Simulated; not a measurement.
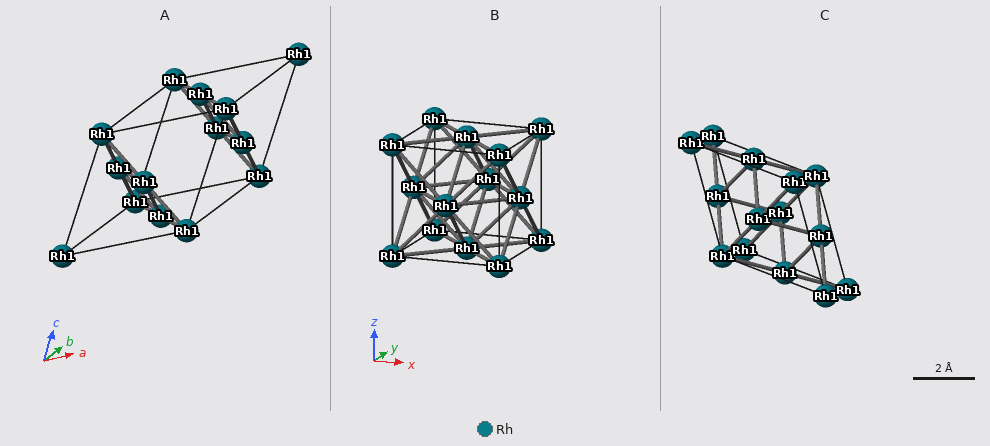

Energy scan for crystalline Rh (Fm-3m), in which the ratio of the cell's length along [111] to its lengths across, counted as 1 for the reference, is changed at fixed volume (a trigonal path), with the atoms kept at their fractional coordinates. x, y and z are the Cartesian axes of the input. Style: ball-and-stick. Shown: the conventional cell (4 times the calculation's cell), slightly off an axis. Lengths and directions refer to the drawn axes.

Level of theory: DFT PBEsol, scalar-relativistic, plane waves, PAW. Set-up: plane-wave cutoff 420 eV; k-point mesh 24 × 24 × 24; occupations gaussian; smearing width 0.15 eV; no spin polarisation. Energies (free energies at the smearing named) are counted from the cell as listed in its source, which wasn't relaxed.

Rank the frames from lowest to highest energy.

Lowest first: B (the relative ratio 1.00, 0 meV/atom), C (the relative ratio 0.50, 1073 meV/atom), A (the relative ratio 2.00, 5040 meV/atom). Over the whole scan: the lowest computed point lies at the relative ratio 1.00 (0 meV/atom). The end points stand at 1073 meV/atom (0.50) and 5040 meV/atom (2.00). The unrelaxed reference is under a pressure of −5.1 GPa. The distortion takes the space group from Fm-3m to R-3m, except for Pm-3m at 0.50. At the relative ratio 2.00 the cell of the drawing goes a 3.803 → 4.269 Å, b 3.803 → 4.269 Å, c 3.803 → 4.269 Å, α 90.0° → 60.0°, β 90.0° → 60.0°, γ 90.0° → 60.0°.

Timing: 11 of the runs behind this (PBEsol single point) took 2.5 to 16 s of wall time each (median 12 s), on one thread of Intel Xeon Platinum 8375C (Ice Lake) or Intel Xeon Platinum 8488C (Sapphire Rapids). Launch command: `dft run input.yaml --threads 1 --pin off --max-ram 2560MiB --backend cpu --events-out ev --progress --plain --runs-dir out`. The hosts were shared, so the times are rough. The program was a development build.
